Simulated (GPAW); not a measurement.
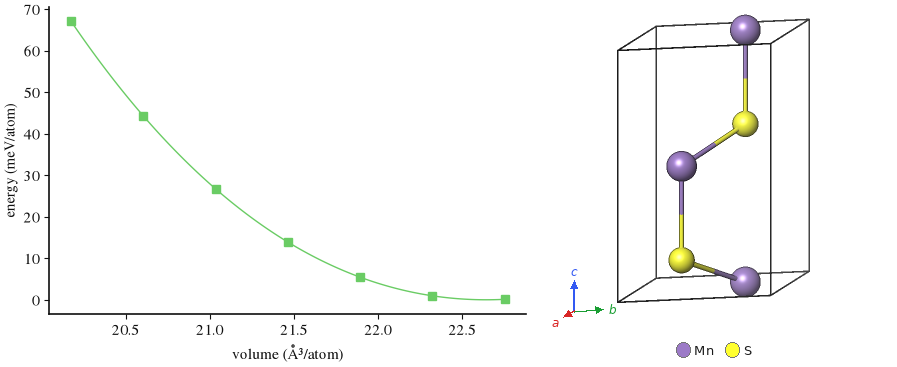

The plot gives the computed energy against volume for MnS, space group P6_3mc (No. 186). The conventional cell is drawn beside the plot.

Starting cell:
```xyz
4
Lattice="3.9536 0.0000 0.0000 -1.9768 3.4239 0.0000 0.0000 0.0000 6.3425" Properties=species:S:1:pos:R:3 pbc="T T T"
Mn    1.9768    1.1413    3.1639
Mn    0.0000    2.2826    6.3352
S     0.0000    2.2826    3.9714
S     1.9768    1.1413    0.8001
```

Computed with GPAW 26.7.0: PAW DFT in plane waves, on a grid or in atomic orbitals, collinear spins; energies at scaled volumes of the given cell, shape and fractions fixed, counted from the fit's minimum, third-order Birch-Murnaghan fit. Level: r2SCAN, collinear spin.

- k mesh: 5×5×3
- occupations: Fermi–Dirac
- smearing width: 0.05 eV
- potentials: GPAW PAW data sets (gpaw data 1.2.1)
- wave cutoff: 600 eV
- program settings: basis pw

From this curve and the settings, what does the calculation give for the pressure and cell moment at the same points?

The pressure falls from 9.45 GPa at volume 20.18 Å³/atom to −0.35 GPa at 22.75 Å³/atom, and changes sign near 22.63 Å³/atom. The cell moment rises from 9.98 μB at volume 20.18 Å³/atom to 10.00 μB at 22.75 Å³/atom.

```tsv
volume (Å³/atom)	pressure (GPa)	cell moment (μB)
20.18	9.45	9.98
20.61	7.46	9.99
21.03	5.59	10.00
21.46	3.88	10.00
21.89	2.33	10.00
22.32	0.92	10.00
22.75	-0.35	10.00
```

Keep in mind: the minimum lies near the end of the range; the atomic fractions, and in a volume scan the shape, are frozen while scaling, which makes layered, chain and framework solids too stiff.

The r2SCAN equation of state behind this (4 atoms in its input) took 9.7 min of wall time on 4 MPI ranks of Arm Neoverse V1. The host was shared, so the time is rough.
